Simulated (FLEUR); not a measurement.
**Energy of NaCl along an even scaling of the cell**

System: NaCl (2 atoms in the cell).
Method: Kohn-Sham DFT of a periodic cell, PBEsol, all-electron, no spin polarisation (FLEUR MaX-R8.1 (later development tree)).

The 7 runs differ only in the geometry, by an even scaling of the cell at fixed fractional positions. The structure derives from a Materials Project entry.

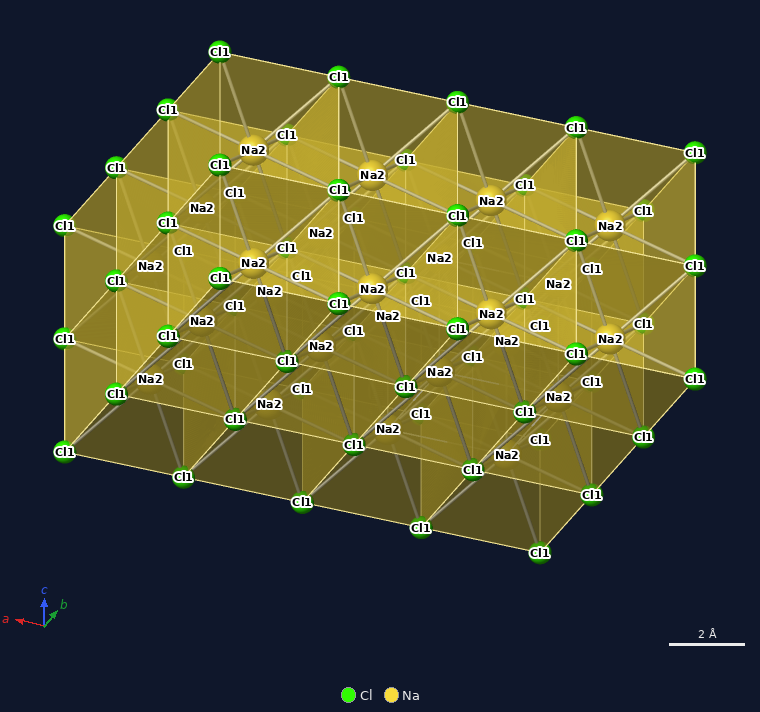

Figure 1. The structure of run 4 (polyhedral view of the cell of the calculation, repeated 3 × 2 × 1, seen at an oblique angle; polyhedra are completed across the faces of the cell; atoms are numbered from 1 in the order of the input).

### Input of run 4
```
<?xml version="1.0" encoding="UTF-8" standalone="no"?>
<fleurInput fleurInputVersion="0.39">
   <comment>
      NaCl                                                                                                
   </comment>
   <calculationSetup>
      <cutoffs Kmax="4.1" Gmax="12.7" GmaxXC="12.7" numbands="0"/>
      <scfLoop itmax="60" minDistance="0.00001" maxIterBroyd="15" imix="Anderson" alpha="0.05" precondParam="0.0" spinf="2.0" sdNocoIR="T"/>
      <coreElectrons ctail="T" frcor="F" kcrel="0" coretail_lmax="0"/>
      <xcFunctional name="PBEs" relativisticCorrections="F"/>
      <magnetism jspins="1"/>
      <soc l_soc="F" theta="0.0" phi="0.0" spav="F"/>
      <expertModes spex="0" secvar="F"/>
      <geometryOptimization l_f="F" forcealpha="1.0" forcemix="BFGS" epsdisp="0.00001" epsforce="0.00001"/>
      <ldaU l_linMix="F" mixParam="0.05" spinf="1.0"/>
   </calculationSetup>
   <cell>
      <bzIntegration valenceElectrons="16.0" mode="hist" fermiSmearingEnergy="0.00183747">
         <kPointListSelection listName="default-1"/>
         <!-- k-points included here -->
         <xi:include xmlns:xi="http://www.w3.org/2001/XInclude" href="kpts.xml"> </xi:include>
      </bzIntegration>
      <!-- symmetry operations included here -->
      <xi:include xmlns:xi="http://www.w3.org/2001/XInclude" href="sym.xml"> </xi:include>
      <bulkLattice scale="1.0">
         <bravaisMatrix>
            <row-1>    6.6181799363128739     0.0000000000000000     0.0000000000000000</row-1>
            <row-2>    0.0000000000000000     6.6181799363128739     0.0000000000000000</row-2>
            <row-3>    0.0000000000000000     0.0000000000000000     6.6181799363128739</row-3>
         </bravaisMatrix>
      </bulkLattice>
   </cell>
   <atomSpecies>
      <species name="Chlorine (Cl)" element="Cl" atomicNumber="17">
         <mtSphere radius="2.57" gridPoints="877" logIncrement="0.014"/>
         <atomicCutoffs lmax="10" lnonsphr="10"/>
         <electronConfig flipSpins="F">
            <coreConfig>(1s1/2) (2s1/2) (2p1/2) (2p3/2)</coreConfig>
            <valenceConfig>(3s1/2) (3p1/2) (3p3/2)</valenceConfig>
            <stateOccupation state="(3p1/2)" spinUp="0.833333" spinDown="0.833333"/>
            <stateOccupation state="(3p3/2)" spinUp="1.666667" spinDown="1.666667"/>
         </electronConfig>
         <energyParameters s="3" p="3" d="3" f="4"/>
         <lo type="SCLO" l="0" n="3" eDeriv="2"/>
         <lo type="SCLO" l="1" n="3" eDeriv="2"/>
         <lo type="SCLO" l="2" n="3" eDeriv="2"/>
         <lo type="SCLO" l="3" n="4" eDeriv="2"/>
      </species>
      <species name="Sodium (Na)" element="Na" atomicNumber="11">
         <mtSphere radius="2.57" gridPoints="877" logIncrement="0.013"/>
         <atomicCutoffs lmax="10" lnonsphr="10"/>
         <electronConfig flipSpins="F">
            <coreConfig>(1s1/2)</coreConfig>
            <valenceConfig>(2s1/2) (2p1/2) (2p3/2) (3s1/2)</valenceConfig>
            <stateOccupation state="(3s1/2)" spinUp="0.500000" spinDown="0.500000"/>
         </electronConfig>
         <energyParameters s="3" p="2" d="3" f="4"/>
         <lo type="SCLO" l="0" n="2" eDeriv="0"/>
         <lo type="HELO" l="1" n="3" eDeriv="0"/>
         <lo type="HELO" l="1" n="3" eDeriv="1"/>
         <lo type="SCLO" l="2" n="3" eDeriv="2"/>
         <lo type="SCLO" l="3" n="4" eDeriv="2"/>
      </species>
   </atomSpecies>
   <atomGroups>
      <atomGroup species="Chlorine (Cl)">
         <relPos label="                   1">1.000/2.000 1.000/2.000 1.000/2.000</relPos>
         <force calculate="T" relaxXYZ="TTT"/>
      </atomGroup>
      <atomGroup species="Sodium (Na)">
         <relPos label="                   2">.0000000000 .0000000000 .0000000000</relPos>
         <force calculate="T" relaxXYZ="TTT"/>
      </atomGroup>
   </atomGroups>
   <output dos="F" band="F" slice="F">
      <checks vchk="F" cdinf="F"/>
      <bandDOS minEnergy="-.5*Htr" maxEnergy="0.5*Htr" sigma="0.015" storeEVData="T"/>
      <vacuumDOS vacdos="F" integ="F" star="F" nstars="0" locx1="0.0" locy1="0.0" locx2="0.0" locy2="0.0" nstm="0" tworkf="0.0"/>
      <unfoldingBand unfoldBand="F" supercellX="1" supercellY="1" supercellZ="1"/>
      <plotting iplot="0" polar="F">
         <plot TwoD="T" vec1="  1.0  0.0  0.0" vec2="  0.0  1.0  0.0" vec3="  0.0  0.0  1.0" zero="  0.0  0.0  0.0" file="plot"/>
      </plotting>
      <chargeDensitySlicing numkpt="0" minEigenval="0.0" maxEigenval="0.0" nnne="0" pallst="F"/>
      <specialOutput eonly="F"/>
      <moessbauerParams electricFieldGradient="T" isomerShift="T" coreHyperfine="T" valenceHyperfine="T"/>
      <magneticCircularDichroism mcd="F" energyLo="-10.0" energyUp="0.0"/>
   </output>
  <!-- We include the file relax.xml here to enable relaxations (see documentation) -->
  <xi:include xmlns:xi="http://www.w3.org/2001/XInclude" href="relax.xml"> <xi:fallback/> </xi:include>
</fleurInput>
```

Command:
```bash
inpgen -f crystal.txt -profile fastHighL; fleur_MPI
```

Run 6 has the same physical settings and fractional positions; its lattice vectors (Å) are:
```
   3.548277    0.000000    0.000000
   0.000000    3.548277    0.000000
   0.000000    0.000000    3.548277
```

### Results, with one run withheld

```csv
run,volume per atom (Å³),"free energy per atom, from the lowest run given (meV)",gap on the mesh (eV)
1,20.189,0.30,4.04
2,20.619,0.00,3.97
3,21.048,1.25,3.90
4,21.478,3.87,3.84
5,21.907,7.71,3.78
6,22.337,?,?
7,22.766,18.52,3.67
```

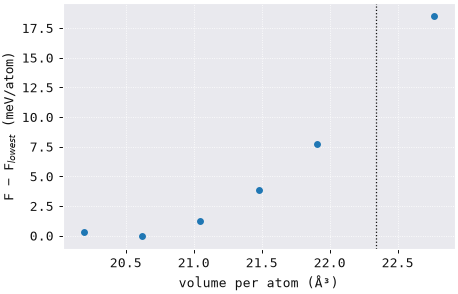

Figure 2. Free energy per atom of the runs given; the dotted line marks run 6.

What should run 6 give?

A cubic polynomial in V^(−2/3) (the Birch–Murnaghan form), fitted to the 6 runs given, misses them by under 0.01 meV per atom. With x = V^(−2/3) − 0.13011 Å⁻², it reads F = 2.6775 − 1579.2 x + 2.2406e+05 x² + 5.6693e+05 x³ (meV per atom). At run 6 it gives 12.64 meV per atom, and the run itself gives 12.64. The fit has its minimum at 20.481 Å³ per atom, where V d²F/dV² gives 28.5 GPa: the bulk modulus at this level, since symmetry fixes the shape and the positions. The gap on the mesh goes, without turning, from 4.04 eV in run 1 to 3.67 eV in run 7; run 6 has 3.72 eV. These are gaps of this functional on this mesh, which can miss the band edges; they aren't the measured gap.

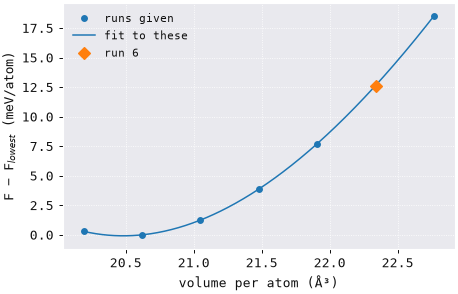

Figure 3. The fit and the withheld run.

### Output (run 6)
```
Welcome to FLEUR        (www.flapw.de)
      MaX-Release 8.1          (www.max-centre.eu)

 ========== k-point set info ==========
 Selected k-point list: default-1
 k-point list type: mesh
 8 x 8 x 8
 Number of k points: 35

 ------------Calculation Setup---------------------------
 Number of MPI-tasks      :            1
 Number of PE/node        :            1
 Number of OMP-threads    :            1
 Most efficient MPI parallelization for:
           1           5           7          35
 Additional eigenvalue parallelization possible
 Number of basis functions:          435
 Approximate size of matrices (H+S) per k-point:         0.003 GB
 --------------------------------------------------------

 Iteration:     1   Distance:       4.61398441 me/bohr^3

 Iteration:     2   Distance:       4.09922715 me/bohr^3

 Iteration:     3   Distance:       1.68758490 me/bohr^3

 Iteration:     4   Distance:       0.71834262 me/bohr^3

 Iteration:     5   Distance:       0.35466364 me/bohr^3

 Iteration:     6   Distance:       0.20385956 me/bohr^3

 Iteration:     7   Distance:       0.03284923 me/bohr^3

 Iteration:     8   Distance:       0.03343613 me/bohr^3

 Iteration:     9   Distance:       0.03562255 me/bohr^3

 Iteration:    10   Distance:       0.00132920 me/bohr^3

 Iteration:    11   Distance:       0.00079392 me/bohr^3

 Iteration:    12   Distance:       0.00008007 me/bohr^3

 Iteration:    13   Distance:       0.00000369 me/bohr^3

 ********************************************************************
 Run finished successfully
 Stop message:
   all done
 ********************************************************************
```

Wall-clock times with 2 atoms in the input: PBEsol single point, 37 s; PBEsol equation of state (6 runs), 35 to 40 s each. They ran on one thread of Arm Neoverse V1. This isn't a like-for-like benchmark. The hosts were shared with other jobs.
